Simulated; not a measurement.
System: TiAu, space group Pm-3m (No. 221).

Structure:
```cif
data_structure
_symmetry_space_group_name_H-M 'P 1'
_symmetry_Int_Tables_number 1
_cell_length_a 3.2540
_cell_length_b 3.2540
_cell_length_c 3.2540
_cell_angle_alpha 90.000
_cell_angle_beta 90.000
_cell_angle_gamma 90.000
_cell_volume 34.46
loop_
_atom_site_label
_atom_site_type_symbol
_atom_site_fract_x
_atom_site_fract_y
_atom_site_fract_z
_atom_site_occupancy
Ti1 Ti 0.50000 0.50000 0.50000 1
Au1 Au 0.00000 0.00000 0.00000 1
```

Input of one of the runs behind the figure:
```
crystal:
  lattice:
    - [3.254, 0.0, 0.0]
    - [0.0, 3.254, 0.0]
    - [0.0, 0.0, 3.254]
  atoms:
    - { symbol: Ti, position: [0.5, 0.5, 0.5] }
    - { symbol: Au, position: [0.0, 0.0, 0.0] }
kpoints:
  mp_grid: { grid: [10, 10, 10] }
  band_path:
    path:
      - [0.0, 0.0, 0.0]
      - [0.0, 0.5, 0.0]
      - [0.5, 0.5, 0.0]
      - [0.0, 0.0, 0.0]
      - [0.5, 0.5, 0.5]
      - [0.0, 0.5, 0.0]
      - [0.5, 0.5, 0.5]
      - [0.5, 0.5, 0.0]
    npoints: 14
scf:
  occupations: { method: fermi_dirac, width: 0.08 }
hamiltonian:
  xc: pbe
  pseudopotentials: { kind: paw }
output:
  forces: true
  stress: true
  eigenvalues: true
  efg: { contact_densities: true }
  populations: true
  bader: true
  dos: { projected: true, de: 0.2, e_range: [-14, 8] }
  write_density: true
  write_potential: true
  elf: true
  volumetric_format: npy
```

Run as:
```bash
dft run input.yaml --threads 1 --pin off --max-ram 2048MiB --backend cpu --events-out ev --progress --plain --runs-dir out
```

Computed with an electronic-structure code: periodic Kohn-Sham DFT of a crystal at fixed atoms, scaled to the stated factor times the given cell; pressure positive in compression. Level: PBE, no spin-orbit coupling.

method frozen-core PAW; relativity scalar; k mesh 10×10×10; occupations Fermi–Dirac; smearing width 0.08 eV; wave cutoff 420 eV; PAW set soft_2.

V(given) is 17.23 Å³/atom.

What does the calculation give for the pressure against V/V(given)? The V/V(given) takes the values 0.941, 0.970, 1.000, 1.030, 1.060.

The pressure falls from 11.9 GPa at V/V(given) 0.941 to −6.0 GPa at 1.060, and changes sign near 1.011. The volume at zero pressure from a fit of the pressures is 17.4 Å³/atom. The bulk modulus from that fit is 141 GPa.

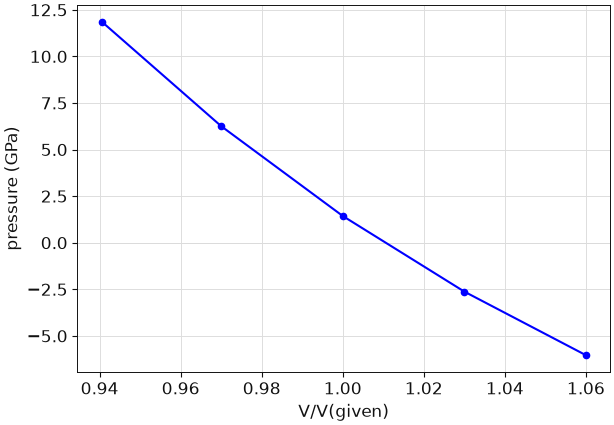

Caveats: no spin-orbit coupling on heavy atoms.

Cost: 5 timed runs behind this (inputs of 2 atoms) needed 3.6 to 14 s of wall time each (median 4.5 s), on one thread of AMD EPYC 7R13 (Zen 3). The hosts were shared, so the times are rough. The program was a development build.
